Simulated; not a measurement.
System: SiO₂, space group I-42d (No. 122), 6 atoms in the primitive cell.

Space group I-42d (No. 122). a = 4.955 Å, b = 4.955 Å, c = 7.311 Å, α = 90.00°, β = 90.00°, γ = 90.00°
```csv
atom,site,symmetry,x,y,z
Si,4a,-4..,0.0000,0.5000,0.2500
O,8d,.2.,0.9032,0.7500,0.1250
```

Level of theory: LDA, all-electron LAPW, no spin polarisation, no spin-orbit coupling, 8×8×8 k mesh.

What does the calculation give for the electronic structure? The path is Γ–X–Y–Σ–Γ–Z–Σ1–N.

The bands leave a gap. The gap along this path is 5.71 eV and direct: both edges lie at Γ. Two bands meet at the valence-band top at Γ: it is doubly degenerate (spin aside). The top valence band spans 0.5 eV and the lowest conduction band 3.6 eV. The direct gaps are 8.21 eV at N, 5.71 eV at Γ and 9.00 eV at Z.

LDA, GGA and most meta-GGA functionals understate gaps. The usual form of SiO2 is α-quartz. In reduced coordinates of the cell that was run, X is (0, 0, 0.5), Y is (−0.23, 0.23, 0.5), Σ is (−0.365, 0.365, 0.365), Z is (0.5, 0.5, −0.5), Σ1 is (0.365, 0.635, −0.365) and N is (0, 0.5, 0).

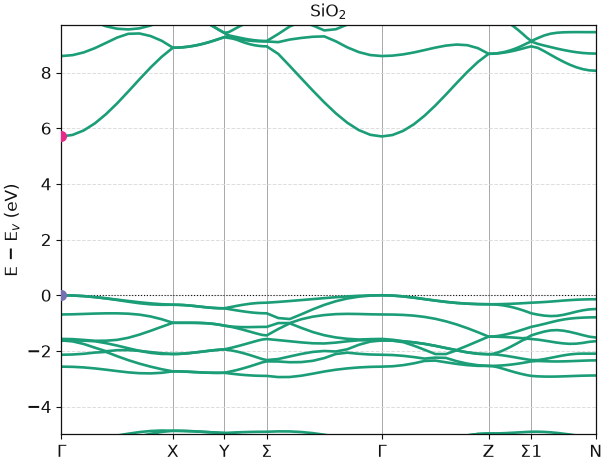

Band structure. Energies are counted from the top of the valence band. The path runs straight from each named point to the next.

The LDA band structure behind this (6 atoms in its input) took 34 s of wall time on 4 threads of Intel Xeon 6975P-C (Granite Rapids), with a peak memory of 0.88 GiB. Launch command: `dft run input.yaml --threads 4 --pin off --max-ram 12288MiB --backend cpu --events-out ev --progress --plain --runs-dir out`. The host was shared, and the program was a development build.
